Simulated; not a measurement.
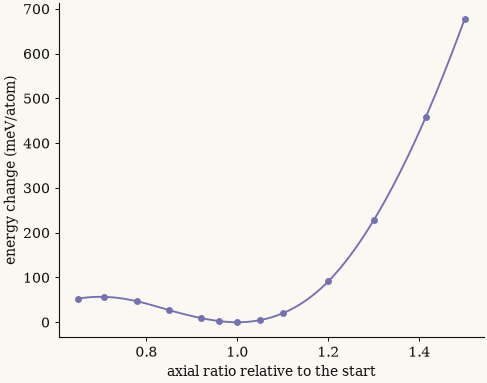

Plotted: energy change against relative axial ratio for Pd, space group Fm-3m (No. 225).

Structure:
```yaml
crystal:
  lattice:
    - [0.00000, 1.94490, 1.94490]
    - [1.94490, 0.00000, 1.94490]
    - [1.94490, 1.94490, 0.00000]
  atoms:
    - { symbol: Pd, position: [0.00000, 0.00000, 0.00000] }
```

How it was computed, with an electronic-structure code: deformation of a crystal at fixed volume, lengths along the axis scaled against those across it, fractional coordinates fixed, by plane-wave density functional theory with PAW datasets, free energies less that of the undisturbed cell, pressure positive in compression; scalar-relativistic. Level: PBE, no spin polarisation.

```json
{"setting": "wave cutoff", "value": "420 eV"}
{"setting": "k mesh", "value": "24×24×24"}
{"setting": "occupations", "value": "Gaussian"}
{"setting": "smearing width", "value": "0.15 eV"}
{"setting": "k shift", "value": "(0, 0, 0) (mesh steps)"}
{"setting": "start", "value": "as given"}
{"setting": "path", "value": "tetragonal"}
{"setting": "axis direction", "value": "(0, 0, 1) (Cartesian unit vector)"}
```

From this curve and the settings, what does the calculation give for the pressure at the same points?

The pressure goes from 9.2 GPa at relative axial ratio 0.650 to 30.8 GPa at 1.500, not monotonically, with a low of 7.7 GPa at 1.000.

```json
{"axial ratio relative to the start": "0.650", "pressure (GPa)": "9.2"}
{"axial ratio relative to the start": "0.707", "pressure (GPa)": "9.2"}
{"axial ratio relative to the start": "0.780", "pressure (GPa)": "9.0"}
{"axial ratio relative to the start": "0.850", "pressure (GPa)": "8.5"}
{"axial ratio relative to the start": "0.920", "pressure (GPa)": "8.0"}
{"axial ratio relative to the start": "0.960", "pressure (GPa)": "7.8"}
{"axial ratio relative to the start": "1.000", "pressure (GPa)": "7.7"}
{"axial ratio relative to the start": "1.050", "pressure (GPa)": "7.9"}
{"axial ratio relative to the start": "1.100", "pressure (GPa)": "8.4"}
{"axial ratio relative to the start": "1.200", "pressure (GPa)": "10.9"}
{"axial ratio relative to the start": "1.300", "pressure (GPa)": "15.5"}
{"axial ratio relative to the start": "1.414", "pressure (GPa)": "23.2"}
{"axial ratio relative to the start": "1.500", "pressure (GPa)": "30.8"}
```

Keep in mind: reference crystal is not relaxed.

Timing: 13 of the runs behind this (PBE single point) took 4 to 14 s of wall time each (median 10 s), on one thread of Arm Neoverse V1. Launch command: `dft run input.yaml --threads 1 --pin off --max-ram 2560MiB --backend cpu --events-out ev --progress --plain --runs-dir out`. The hosts were shared with other jobs. The program was a development build.
